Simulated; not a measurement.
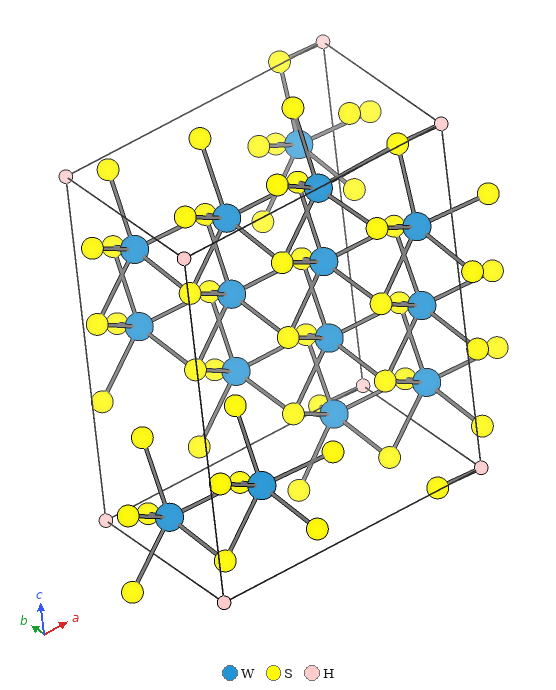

The image is a ball-and-stick drawing of a crystal, viewed slightly off an axis. The outline marks the simulation cell. A few atoms beyond the faces are included.

The lattice constants are a = 10.00 Å, b = 10.00 Å, c = 10.00 Å, α = 70.19°, β = 70.19°, γ = 70.19°.

Bond cut-offs: H–S up to 1.66 Å, S–W up to 3.05 Å (cut-off distances).

The composition is HW$_{13}$S$_{26}$.

**What lies around H?**

One S at about 1.5 Å.

**How many neighbours does W have, and of what kind?**

Each W has six S in a distorted trigonal prismatic arrangement at about 2.4 to 2.8 Å. Some metal-metal contacts may not be counted.

**What kind of network do the bonds form?**

The contacts within bonding distance build HW13S26 layers parallel to (111).

It derives from a structure listed in the Materials Project, repeated into a supercell with a point defect put in. The atoms were relaxed in a fixed cell with the program, DFT PBE, scalar-relativistic, plane waves, PAW.

Timing: the PBE relaxation behind this (40 atoms in its input) took 84 s of wall time on 4 threads of Intel Xeon 6975P-C (Granite Rapids), with a peak memory of 3.4 GiB. The host was shared with other jobs. The program was a development build.
